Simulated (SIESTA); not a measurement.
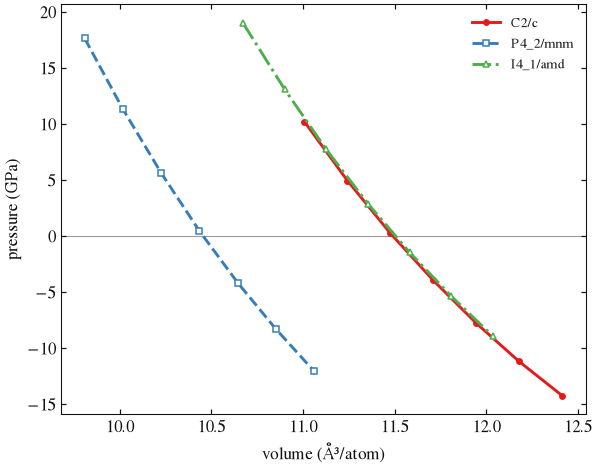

Calculation (SIESTA 5.4.2): DFT in numerical atomic orbitals with pseudopotentials, no spin polarisation; energies at scaled volumes of the given cell, shape and fractions fixed, counted from the fit's minimum, third-order Birch-Murnaghan fit. Level: PBEsol.

occupations Fermi–Dirac; smearing width 0.05 eV; potentials PseudoDojo 0.4 standard, converted to PSML, two zetas on semicore shells.

Figure. Pressure against volume, with one curve for each structure, for TiO₂.

Settings that differ: C2/c: k mesh 6×6×4; P4_2/mnm: k mesh 6×6×9; I4_1/amd: k mesh 10×10×10.

The fitted equilibrium volumes, smallest first, are P4_2/mnm 10.455, C2/c 11.490, I4_1/amd 11.504 Å³/atom. The fitted bulk moduli, smallest first, are I4_1/amd 216.8, C2/c 216.9, P4_2/mnm 241.5 GPa. For C2/c, the pressure falls from 10.20 GPa at volume 11.01 Å³/atom to −14.23 GPa at 12.41 Å³/atom, and changes sign near 11.49 Å³/atom. For P4_2/mnm, the pressure falls from 17.63 GPa at volume 9.81 Å³/atom to −12.07 GPa at 11.06 Å³/atom, and changes sign near 10.46 Å³/atom. For I4_1/amd, the pressure falls from 19.00 GPa at volume 10.67 Å³/atom to −8.93 GPa at 12.04 Å³/atom, and changes sign near 11.51 Å³/atom.

Keep in mind: mulliken charges of long orbitals; the atomic fractions, and in a volume scan the shape, are frozen while scaling, which makes layered, chain and framework solids too stiff.

Run times: 3 timed runs behind this (PBEsol equation of state; inputs of 6 atoms) needed 17 to 38 min of wall time each, on one thread of various AMD EPYC, Arm Neoverse and Intel Xeon processors. The hosts were shared with other jobs, which can slow a run.
